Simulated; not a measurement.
## Run report: GaSe, single-point calculation

GaSe (4 atoms in the cell), computed with DFT, PBEsol, dispersion d3bjatm, plane waves, PAW, no spin polarisation.

The structure derives from a Materials Project entry.

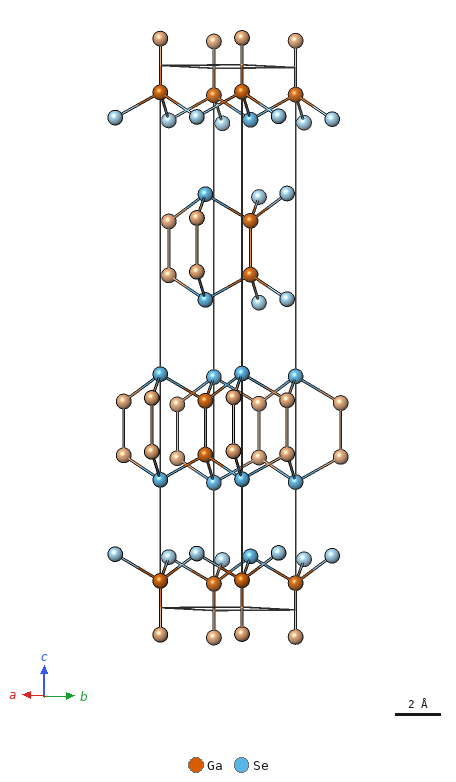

*The structure (ball-and-stick view of the cell 3 times as large as that of the calculation, set on its symmetry axes, seen at an oblique angle; neighbours outside the cell are drawn fainter).*

## Key numbers

```json
{"quantity": "outcome", "value": "converged"}
{"quantity": "space group (tolerance 0.01 Å)", "value": "R3m (160)"}
{"quantity": "electrons treated", "value": "58"}
{"quantity": "free energy", "value": "−18338.0389 eV"}
{"quantity": "Fermi energy", "value": "7.467 eV"}
{"quantity": "gap on the k-point mesh", "value": "1.03 eV"}
{"quantity": "pressure", "value": "−1.54 GPa"}
{"quantity": "largest force (length of the vector)", "value": "0.009 eV/Å"}
{"quantity": "hardware", "value": "2 threads of Arm Neoverse V2, 24 GiB of memory available, shared host"}
{"quantity": "wall time", "value": "21 s (CPU time 41 s)"}
{"quantity": "peak memory", "value": "0.7 GiB"}
```

Settings chosen away from the usual ones: scf.occupations.method set to fermi_dirac (from fixed); scf.occupations.width set to 0.005; hamiltonian.dispersion set to d3bjatm.

## The input
```yaml
crystal:
  lattice:
    - [1.8734526241, 1.0816383768, 8.168459257]
    - [-1.8734526241, 1.0816383768, 8.168459257]
    - [0.0, -2.1632767536, 8.168459257]
  atoms:
    - { symbol: Ga, position: [0.950200967, 0.950200967, 0.950200967] }
    - { symbol: Ga, position: [0.0494536798, 0.0494536798, 0.0494536798] }
    - { symbol: Se, position: [0.2357233792, 0.2357233792, 0.2357233792] }
    - { symbol: Se, position: [0.430621974, 0.430621974, 0.430621974] }
basis:
  ecutwfc: 420
kpoints:
  mp_grid: { grid: [12, 12, 12] }
hamiltonian:
  xc: pbesol
  dispersion: d3bjatm
scf:
  occupations: { method: fermi_dirac, width: 0.005 }
output:
  forces: true
  eigenvalues: true
  stress: true
```

Launch command:
```bash
dft run input.yaml --threads 2 --pin off --max-ram 7168MiB --backend cpu --events-out ev --progress --plain --runs-dir out
```

## What the program printed
```
basis.fft_grid_basis auto: the FFT boxes are laid along the combinations [[1, 0, -1], [0, 1, -1], [0, 0, 1]] of the cell's own vectors, 3.747, 3.747 and 8.450 Å long. The dense box has 27×27×60 points. Along the cell's own vectors, as sized, it would have 60×60×60, 4.94 times as many. Of the 6 symmetry operations that the crystal satisfies within crystal.symmetry.tolerance (time reversal apart; of a slab, those that keep its plane) the dense box along the cell's own vectors carries 6, and the one as laid loses 4 of those. basis.fft_grid_basis: typed keeps the cell's own vectors: state it where this run's energies or levels are differenced outside the engine with another run's, or held beside a run that keeps those vectors.
Engine: dft, aarch64-unknown-linux-gnu
Pseudopotentials: kind: paw
Pseudopotential: Ga, paw, valence charge 13, recommended cutoff 420 eV (normal), Ga.paw
Pseudopotential: Se, paw, valence charge 16, recommended cutoff 420 eV (normal), Se.paw
Functional definition: PBEsol
  exchange = pbesol_x
  correlation = pbesol_c
Crystal: 4 atoms, lattice volume = 99.315 Å³
Basis set: ecut = 420 eV, 1941 PW (Γ), FFT grids on a1−a3, a2−a3, a3, exchange–correlation on 54×54×120 points (8 copies of the dense FFT grid, shifted against one another)
Bands: 35, of which v1, the nominal top of the filled ones, is band 29 counted from 1 (28 counted from 0)
Symmetry: 6 space group operations
Space group: R3m (ITA 160), of the structure as read, at distance tolerance 4.6e-5 Å
k-points: 189 of 1728 (time reversal used)
Non-local potential: Ga, projectors of the file, l = 0: 2, l = 1: 2, l = 2: 3, l = 3: 1
Non-local potential: Se, projectors of the file, l = 0: 2, l = 1: 2, l = 2: 3, l = 3: 1
PAW form: soft (Blöchl's): semilocal exchange-correlation on the pseudo side does not see the compensation charge
PAW frozen core: Ga, regenerated for the run's functional, and the local potential with it (the file was generated under x = pbe(κ = 0.804, μ = 0.2195149727645171), c = pbe(β = 0.06672455060314922))
PAW frozen core: Se, regenerated for the run's functional, and the local potential with it (the file was generated under x = pbe(κ = 0.804, μ = 0.2195149727645171), c = pbe(β = 0.06672455060314922))
PAW one-centre angular grid: Ga, 590 points (default); XC on 64 Gauss nodes
PAW one-centre angular grid: Se, 590 points (default); XC on 64 Gauss nodes
Initial density: superposition of atomic densities (neutral atoms: chi_scale 0, normalization atom), corrected by the library's trained network
Initial wavefunctions: pseudopotential atomic-orbital guess
Functional: x = pbesol(κ = 0.804, μ = 0.12345679012345678), c = pbesol(β = 0.046)
SCF iter   1: F=—  HF=-18338.042615 eV  |F-HF|=—  |Δ(HF+E_count)|=         —  Δρ=3.02e-3  dr2=1.29e-2  ethr=1.77e-3  ⟨swp⟩=6.1  Hψ=25326  notcnv=0
preconditioner: auto → Resta (q_TF=auto, 2.494 Å⁻¹)  ε∞=3.5  [insulator: Δε(μ)=1.024 eV  Ē_g=14.561 eV  σ=0.005 eV  W_gap=1.00  n_scr=30 (ndim 8)  ℏωp=23.0 eV  f_vac=0.120  D(μ)=0.00/eV (n_scr^D=0)  ε∞_Penn≈3.5]
SCF iter   2: F=—  HF=-18338.038864 eV  |F-HF|=—  |Δ(HF+E_count)|=   3.75e-3  Δρ=1.29e-3  dr2=1.74e-3  ethr=2.23e-5  ⟨swp⟩=3.0  Hψ=14443  notcnv=0  defer=215
SCF iter   3: F=—  HF=-18338.038820 eV  |F-HF|=—  |Δ(HF+E_count)|=   4.38e-5  Δρ=5.60e-4  dr2=3.64e-4  ethr=3.00e-6  ⟨swp⟩=2.0  Hψ=7453  notcnv=0  defer=26
automatic band count: iteration 3 solves 34 bands in place of 35: the levels show a gap, and the empty bands left out lie too high to hold charge; the band table lists the bands solved (type scf.n_extra_bands for more)
SCF iter   4: F=—  HF=-18338.038882 eV  |F-HF|=—  |Δ(HF+E_count)|=   6.28e-5  Δρ=1.22e-4  dr2=1.41e-5  ethr=6.27e-7  ⟨swp⟩=2.0  Hψ=9020  notcnv=0  defer=26
SCF iter   5: F=—  HF=-18338.038889 eV  |F-HF|=—  |Δ(HF+E_count)|=   6.97e-6  Δρ=6.54e-5  dr2=5.56e-6  ethr=2.44e-8  ⟨swp⟩=2.0  Hψ=11692  notcnv=0  defer=26
SCF iter   6: F=—  HF=-18338.038887 eV  |F-HF|=—  |Δ(HF+E_count)|=   2.61e-6  Δρ=1.49e-5  dr2=1.91e-7  ethr=9.58e-9  ⟨swp⟩=2.0  Hψ=9991  notcnv=0  defer=26
SCF iter   7: F=-18338.038887 eV  HF=-18338.038887 eV  |F-HF|=4.79e-9  |Δ(HF+E_count)|=   2.58e-7  Δρ=3.78e-6  dr2=1.60e-8  ethr=1.72e-10  ⟨swp⟩=5.9  Hψ=27329  notcnv=0
SCF 1 converged in 7 iterations: F = -18338.038887 eV  dr2 = 1.60e-8
  greatest PAW one-centre occupation: 1.000 electrons in one spin orbital (limit 2), on the Se atom at site 2 (counted from 0), in its partial waves of l = 2
SCF converged after 7 iterations
Free energy (F): -18338.038887 eV
Harris-Foulkes:  -18338.038887 eV  (|F-HF|=4.79e-9)
Internal energy: -18338.038887 eV  (E = F + TS)
E sigma→0 (E₀):  -18338.038887 eV
Fermi energy:    7.467202 eV
--- Per-component energies (eV) ---
  E_band       = -949.826633
  E_kinetic    = 468.250977
  E_local      = -9609.459315  (includes V_loc(G=0)·N_el)
  E_nonlocal   = -333.871482
  E_hartree    = 4611.484537
  E_xc         = -343.446629
  E_vxc        = -311.974169  (∫ρ·V_xc dr)
  E_paw        = -7633.985702  (= ΣΔE_a)
  E_vpaw       = -385.745109  (= ΣTr[D̂ρ^β])
  E_aug_tail   = -0.001400  (compensation charges beyond the density's cutoff)
  E_ewald      = -5499.758377
  E_disp       = -0.994354  (pairwise vdW)
  E_core_change = 3.742857  (= ΣΔE_core)
  E_smearing   = -0.000000  (= −TS)
  E_closure    = -0.000000  (closes the sum)
  Σ components = -18338.038887   (vs F -18338.038887, Δ=0.00e0)
--- Forces (eV/Å), atoms counted from 1 ---
  atom   1  Ga     0.00000000    -0.00000000    -0.00857622
  atom   2  Ga     0.00000000     0.00000000     0.00900027
  atom   3  Se     0.00000000     0.00000000     0.00323633
  atom   4  Se     0.00000000     0.00000000    -0.00365957
  max |Σ_I F_I| component: 7.98e-7 eV/Å
--- Stress (GPa, compression-positive) ---
       -1.517643       0.000000       0.000000
        0.000000      -1.517643      -0.000000
        0.000000      -0.000000      -1.586377
  P = ⅓ Tr σ = -1.5406 GPa (-15.406 kbar)
--- Band table (eV; the first three rows and the last of 189) ---
  k-point 0: bands = ["-40.7193", "-40.7193", "-40.7181", "-40.7181", "-40.6798", "-40.6798", "-40.6781", "-40.6781", "-40.6656", "-40.6636", "-8.1011", "-7.9702", "-7.9702", "-7.9068", "-7.9068", "-7.9058", "-7.9058", "-7.7580", "-7.7487", "-7.7487", "-7.2284", "-6.8438", "-0.0698", "3.2959", "5.4806", "5.7452", "5.7452", "5.7981", "5.7981", "8.8629", "9.2653", "11.0762", "11.0762", "12.4191"]
  k-point 1: bands = ["-40.7193", "-40.7192", "-40.7181", "-40.7181", "-40.6798", "-40.6798", "-40.6781", "-40.6781", "-40.6655", "-40.6636", "-8.1020", "-7.9935", "-7.9693", "-7.9317", "-7.9071", "-7.9039", "-7.9038", "-7.7773", "-7.7492", "-7.7178", "-7.1390", "-6.7701", "-0.0177", "3.2140", "4.9495", "5.3776", "5.6195", "5.6899", "5.8018", "9.2440", "9.7169", "10.7251", "11.2143", "12.1908"]
  k-point 2: bands = ["-40.7193", "-40.7191", "-40.7181", "-40.7179", "-40.6799", "-40.6798", "-40.6781", "-40.6781", "-40.6654", "-40.6635", "-8.1094", "-8.0358", "-7.9841", "-7.9674", "-7.9110", "-7.8981", "-7.8954", "-7.7882", "-7.7507", "-7.6857", "-6.8999", "-6.5645", "0.1093", "2.8467", "3.9318", "4.7707", "5.3183", "5.4134", "5.8919", "9.5372", "9.6521", "11.0487", "11.5096", "11.8743"]
  k-point 188: bands = ["-40.7193", "-40.7193", "-40.7181", "-40.7181", "-40.6798", "-40.6798", "-40.6781", "-40.6781", "-40.6656", "-40.6636", "-8.1004", "-7.9703", "-7.9703", "-7.9068", "-7.9068", "-7.9058", "-7.9058", "-7.7676", "-7.7487", "-7.7487", "-7.0878", "-6.9924", "0.2506", "2.3654", "5.6717", "5.6717", "5.8774", "5.8774", "6.9527", "7.9817", "9.2321", "11.0284", "11.0284", "12.4903"]
```
